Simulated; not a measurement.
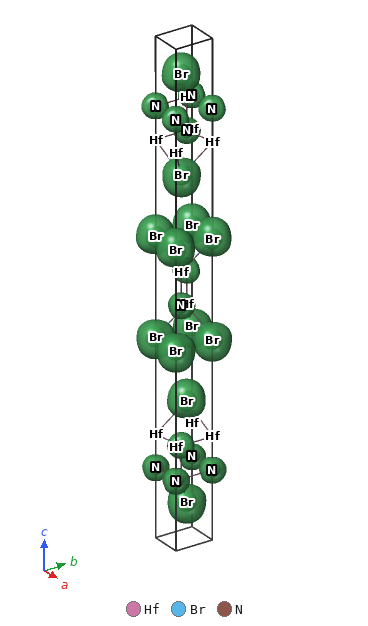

*HfBrN. Isosurface of the electron localisation function at 0.75 (green), seen slightly off an axis. Only the valence region is drawn (cores and ρ < 0.01 e/Å³ removed). Sticks mark near contacts.*

Space group R-3m; a cell that goes back to a database of computed crystals (as listed there, or changed since), not necessarily the ambient phase; started from the database_166 prototype, which need not be the ambient phase.

Method: DFT PBE, scalar-relativistic, plane waves, PAW.

In a PAW calculation such maps are meaningful between the atoms, not at the nuclei.

```
Hf Br N
1.0
     3.63459    0.00000    0.00000
    -1.81729    3.14764    0.00000
     0.00000    0.00000   32.64538
Hf Br N
6 6 6
Direct
  0.00000 0.00000 0.20633
  0.66667 0.33333 0.53967
  0.33333 0.66667 0.87300
  0.66667 0.33333 0.12700
  0.33333 0.66667 0.46033
  0.00000 0.00000 0.79367
  0.33333 0.66667 0.06597
  0.00000 0.00000 0.39930
  0.66667 0.33333 0.73263
  0.33333 0.66667 0.26737
  0.00000 0.00000 0.60070
  0.66667 0.33333 0.93403
  0.00000 0.00000 0.14007
  0.66667 0.33333 0.47340
  0.33333 0.66667 0.80674
  0.66667 0.33333 0.19326
  0.33333 0.66667 0.52660
  0.00000 0.00000 0.85993
```

Q: Where are the electrons localised?

A: The ELF exceeds this value in six regions wrapped around Br (the valence shell of each) and six regions wrapped around N (the valence shell of each), counted in one cell of 18 atoms. Regions shared between cells count once. Along the contacts the grid gives the following. Hf–N (2.14 Å): the ELF peaks at about 0.85 in the valence shell of N, 0.6 Å from its nucleus, and is about 0.25 at the midpoint (no shared electron pair shows on this line). Hf–Br (2.89 Å): the ELF is about 0.35 at the midpoint.

Q: Metal or insulator at this level of theory?

A: It is gapped, with a Kohn–Sham gap of 2.0 eV at the computed k-points, an upper bound to the gap of this method.

Timing: the PBE cell relaxation behind this (6 atoms in its input) took 2.1 min on one thread of Intel Xeon at 2.7 GHz, with a peak memory of 0.97 GiB. The command was `dft run input.yaml --threads 1 --pin off --max-ram 2560MiB --backend cpu --events-out ev --progress --plain --runs-dir out`. The host was shared, and the program was a development build.
